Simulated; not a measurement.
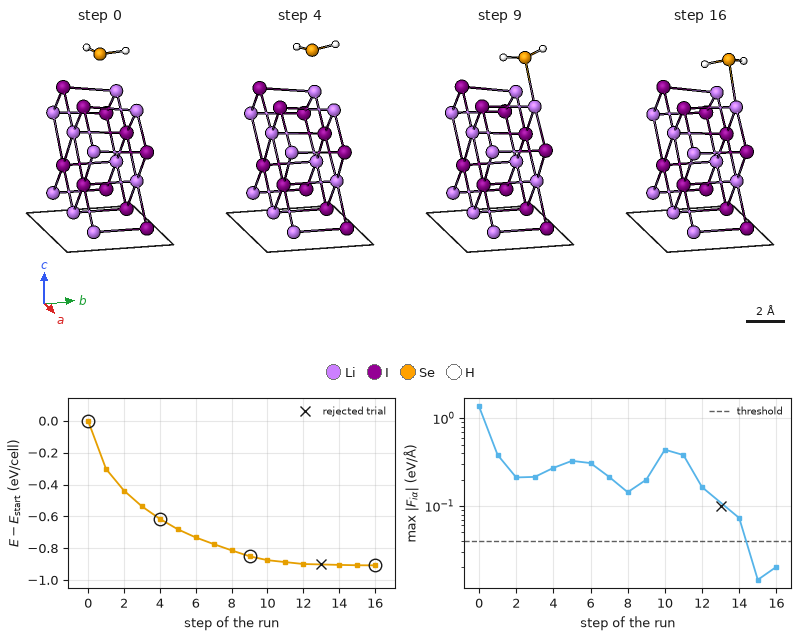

Frames of a constrained relaxation of a slab of composition Li8H2SeI8 (cut from the Fm-3m phase), marked on the history of the run. The picture is a ball-and-stick view of the cell of the calculation, outlined in the plane, without the vacuum (origin shifted), seen slightly off an axis.

Case: 1 H2Se a cell, flat, over a hollow Li-I site. The slab is the (1 1 0) face of LiI with H2Se on it. 8 atoms are held fixed.

Method: DFT PBE+D3(BJ), scalar-relativistic, plane waves, PAW.

Input
```yaml
crystal:
  lattice:
    - [8.289455288, 0.0, 0.0]
    - [0.0, 5.8615300465, 0.0]
    - [0.0, 0.0, 24.217091466]
  atoms:
    - { symbol: Li, position: [0.25, 0.5, 0.3303452031] }
    - { symbol: Li, position: [0.75, 0.5, 0.3303452031] }
    - { symbol: I, position: [0.25, 0.0, 0.3303452031] }
    - { symbol: I, position: [0.75, 0.0, 0.3303452031] }
    - { symbol: Li, position: [0.5, 0.0, 0.4159196341] }
    - { symbol: Li, position: [0.0, 0.0, 0.4159196341] }
    - { symbol: I, position: [0.5, 0.5, 0.4159196341] }
    - { symbol: I, position: [0.0, 0.5, 0.4159196341] }
    - { symbol: Li, position: [0.75, 0.5, 0.5133468677] }
    - { symbol: Li, position: [0.25, 0.5, 0.5133468677] }
    - { symbol: I, position: [0.75, 0.0, 0.5034210895] }
    - { symbol: I, position: [0.25, 0.0, 0.5034210895] }
    - { symbol: Li, position: [0.0, 0.0, 0.5762162915] }
    - { symbol: Li, position: [0.5, 0.0, 0.5762162915] }
    - { symbol: I, position: [0.0, 0.5, 0.5933965929] }
    - { symbol: I, position: [0.5, 0.5, 0.5933965929] }
    - { symbol: Se, position: [0.75, 0.75, 0.6867191127] }
    - { symbol: H, position: [0.5689811554, 0.6936363519, 0.6867191127] }
    - { symbol: H, position: [0.7120401367, 1.0065709224, 0.6867191127] }
basis:
  ecutwfc: 420
kpoints:
  mp_grid: { grid: [2, 3, 1] }
hamiltonian:
  xc: pbe
  dispersion: d3bj
scf:
  occupations: { method: gaussian, width: 0.05 }
output:
  forces: true
  eigenvalues: true
  write_density: true
  write_potential: true
  elf: true
  volumetric_format: npy
relax:
  adjacent_minimum: "off"
  f_tol: 0.04
  max_steps: 100
  constraints: [{ sites: [0, 1, 2, 3, 4, 5, 6, 7] }]
efield:
  axis: 3
  dipole_correction: true
  ramp_width: 0.04
```

Command:
```bash
dft run input.yaml --threads 4 --pin off --max-ram 10240MiB --backend cpu --events-out ev --progress --plain --runs-dir out
```

Question: What happens along the run?

Answer: Over 15 accepted moves (16 points after the start) the energy falls by 0.907 eV per cell of the calculation. Largest force component left free by the constraints: 1.4 eV/Å at the start, 0.02 eV/Å at the end. The line search rejected the trial step at point 13 of the run, counted from 0. The largest move is that of Se17, 1.56 Å at 80° to the normal (−c side). Largest moves by element: Se 1.56 Å, H 1.46 Å, Li 0.20 Å, I 0.11 Å. The cell stays as it was. Some distances before and after: Li13–Se17 3.688 → 2.669 Å, I16–Se17 3.398 → 4.330 Å, I15–Se17 3.398 → 3.932 Å, I12–Li13 2.721 → 2.886 Å. New near contacts form: Li13–Se17 (3.69 → 2.67 Å). Bond angles that change, for instance: I12–Li13–I15 95.2° → 89.3°, Li10–I15–Li13 84.5° → 90.4°, I11–Li13–I12 99.2° → 93.4°. The run took 5.1 min on 4 threads of Arm Neoverse V2, on a shared host, peak memory 2.2 GiB. From step 0 to 4: Se17 moves most (0.69 Å), energy −0.615 eV per cell of the calculation. From step 4 to 9: Se17 moves most (0.79 Å), energy −0.235 eV per cell of the calculation. From step 9 to 16: H19 moves most (0.69 Å), energy −57.0 meV per cell of the calculation.

```tsv
step	E − E(0), meV/atom	largest force component, eV/Å	note
0	0.00	1.3598	
1	-15.90	0.3815	
2	-23.05	0.2115	
3	-28.26	0.2144	
4	-32.38	0.2715	
5	-35.83	0.3266	
6	-38.52	0.3080	
7	-40.72	0.2146	
8	-42.80	0.1436	
9	-44.75	0.1994	
10	-46.04	0.4376	
11	-46.68	0.3800	
12	-47.31	0.1640	
13	-47.15	0.1010	rejected
14	-47.60	0.0730	
15	-47.72	0.0145	
16	-47.75	0.0203
```

Limits of the set-up: the periodic images lie only 5.9 Å apart, so the values are limited by the cell's size.
